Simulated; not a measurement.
# BN (slab): what the fields show

```cif
data_structure
_symmetry_space_group_name_H-M 'P 1'
_symmetry_Int_Tables_number 1
_cell_length_a 5.0129
_cell_length_b 5.0129
_cell_length_c 26.9253
_cell_angle_alpha 90.000
_cell_angle_beta 90.000
_cell_angle_gamma 120.000
_cell_volume 585.96
loop_
_atom_site_label
_atom_site_type_symbol
_atom_site_fract_x
_atom_site_fract_y
_atom_site_fract_z
_atom_site_occupancy
B1 B 0.33333 0.16667 0.31569 1
B2 B 0.33333 0.66667 0.31569 1
B3 B 0.83333 0.16667 0.31569 1
B4 B 0.83333 0.66667 0.31569 1
N1 N 0.16667 0.33333 0.31569 1
N2 N 0.16667 0.83333 0.31569 1
N3 N 0.66667 0.33333 0.31569 1
N4 N 0.66667 0.83333 0.31569 1
B5 B 0.16667 0.33333 0.43856 1
B6 B 0.16667 0.83333 0.43856 1
B7 B 0.66667 0.33333 0.43856 1
B8 B 0.66667 0.83333 0.43856 1
N5 N 0.33333 0.16667 0.43856 1
N6 N 0.33333 0.66667 0.43856 1
N7 N 0.83333 0.16667 0.43856 1
N8 N 0.83333 0.66667 0.43856 1
B9 B 0.33333 0.16667 0.56144 1
B10 B 0.33333 0.66667 0.56144 1
B11 B 0.83333 0.16667 0.56144 1
B12 B 0.83333 0.66667 0.56144 1
N9 N 0.16667 0.33333 0.56144 1
N10 N 0.16667 0.83333 0.56144 1
N11 N 0.66667 0.33333 0.56144 1
N12 N 0.66667 0.83333 0.56144 1
B13 B 0.16667 0.33333 0.68431 1
B14 B 0.16667 0.83333 0.68431 1
B15 B 0.66667 0.33333 0.68431 1
B16 B 0.66667 0.83333 0.68431 1
N13 N 0.33333 0.16667 0.68431 1
N14 N 0.33333 0.66667 0.68431 1
N15 N 0.83333 0.16667 0.68431 1
N16 N 0.83333 0.66667 0.68431 1
```

Method: DFT PBE+D3(BJ), scalar-relativistic, plane waves, PAW.

The density is the valence pseudo-density of a PAW calculation; it isn't the true density close to the nuclei.

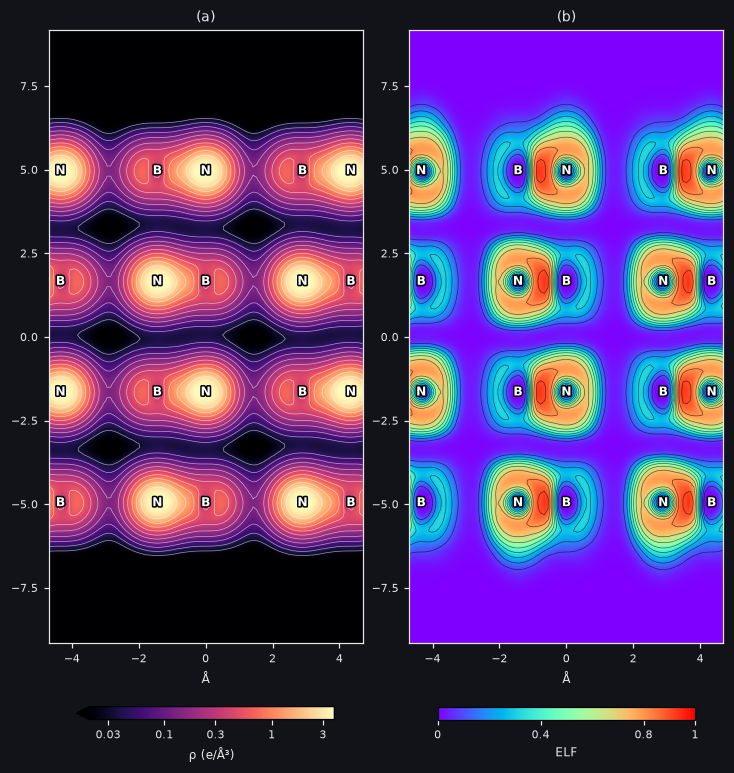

Figure 1. (a) valence electron density; (b) ELF on the (110) plane of the calculation cell, a cut from vacuum to vacuum.

Describe what can be read from this map.

Answer. Atoms in the plane: B and N. B–N (1.45 Å): ρ at the midpoint is about 1.8 e/Å³; the ELF peaks at about 0.95 between the atoms: a shared but strongly polarised pair. The density dies away to nearly zero in the vacuum.

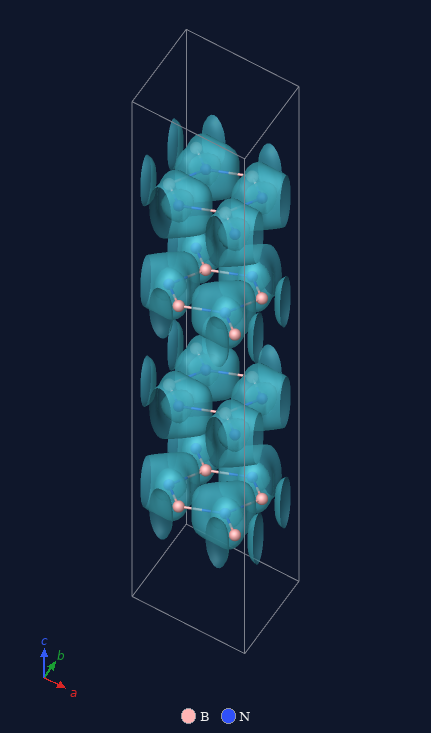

Figure 2. Isosurface of the ELF at 0.7 (cyan), seen at an oblique angle. Only the valence region is drawn (cores and ρ < 0.01 e/Å³ removed). Sticks mark near contacts.

Identify the bonds, lone pairs and shells in this picture.

Answer. At this value the surface marks out 16 regions on N in which the atom's valence shell and bonds are merged, counted in one cell of 32 atoms. Counts are for one cell; the picture repeats the cell along the surface.

Does the calculation make it a metal, or give it a gap?

Answer. It is gapped, with a Kohn–Sham gap of 4.3 eV at the computed k-points (the band edges may lie off the mesh, which would make the gap smaller).

A run of the PBE+D3(BJ) relaxation behind this (32 atoms in its input) took 19 s of wall time on 4 threads of Intel Xeon 6975P-C (Granite Rapids), with a peak memory of 1.5 GiB. Command: `dft run input.yaml --threads 4 --pin off --max-ram 10240MiB --backend cpu --events-out ev --progress --plain --runs-dir out`. The host was shared, so the time is rough. The program was a development build.
